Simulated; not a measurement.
Given this structure:

```yaml
crystal:
  lattice:
    - [4.05302, 0.00000, 0.00000]
    - [0.00000, 4.05302, 0.00000]
    - [0.00000, 0.00000, 5.73184]
  atoms:
    - { symbol: Zn, position: [0.00000, 0.00000, 0.00523] }
    - { symbol: Se, position: [0.00000, 0.50000, 0.24567] }
    - { symbol: Zn, position: [0.50000, 0.50000, 0.50523] }
    - { symbol: Se, position: [0.50000, 0.00000, 0.74567] }
```

Q: Describe what this structure looks like.

A: Chemical formula ZnSe. The structure has Imm2 (No. 44) symmetry and a body-centred orthorhombic lattice. It has 4 atoms to the cell (2 Zn, 2 Se). The polyhedra are ZnSe4 tetrahedra; they share corners. Each Zn atom is coordinated by four Se in a tetrahedral arrangement at 2.45 to 2.51 Å. The neighbours of Se are four Zn in a tetrahedral arrangement at 2.45 to 2.51 Å. The bonds build a three-dimensional framework.

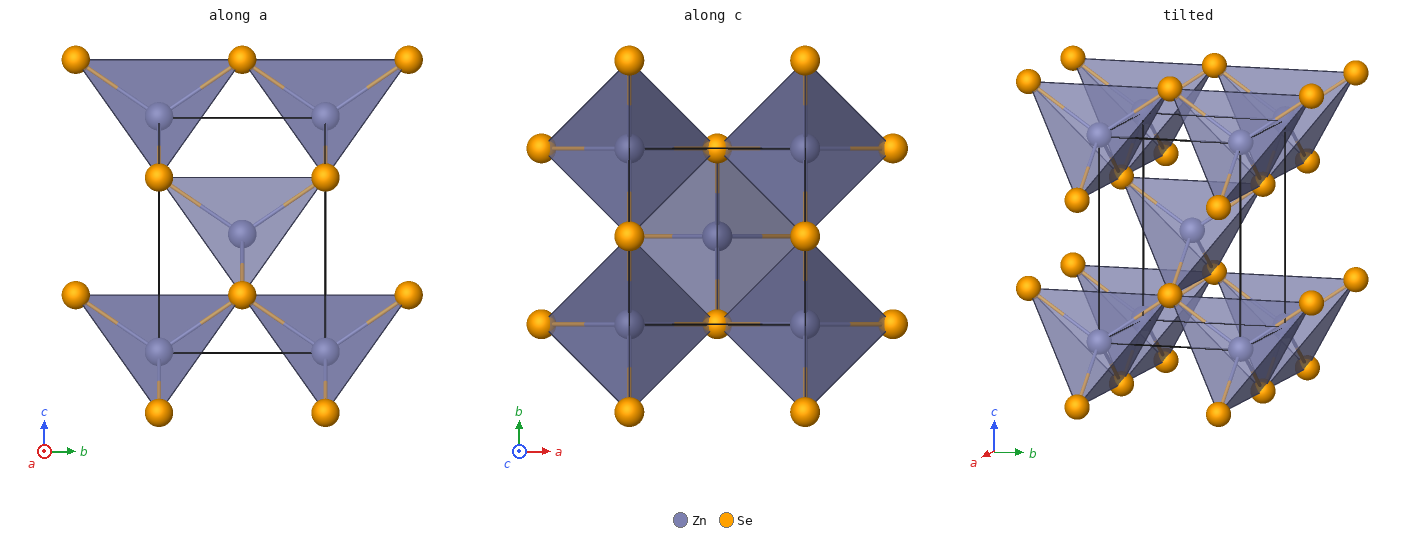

The figure gives a polyhedral picture of the atoms, viewed along the a axis, along the c axis and slightly off an axis. The wireframe shows the conventional unit cell. Some atoms of the next cells are drawn as well.

It goes back to a structure as deposited in the Crystallography Open Database. The cell was then strained or its atoms displaced on purpose. A calculation with the program used it as input.

Cost: the PBE single point behind this (2 atoms in its input) needed 3.2 s on 2 threads of Arm Neoverse V2, with a peak memory of 0.39 GiB. Command: `dft run input.yaml --threads 2 --pin off --max-ram 5120MiB --backend cpu --events-out ev --progress --plain --runs-dir out`. The host was shared with other jobs. The program was a development build.
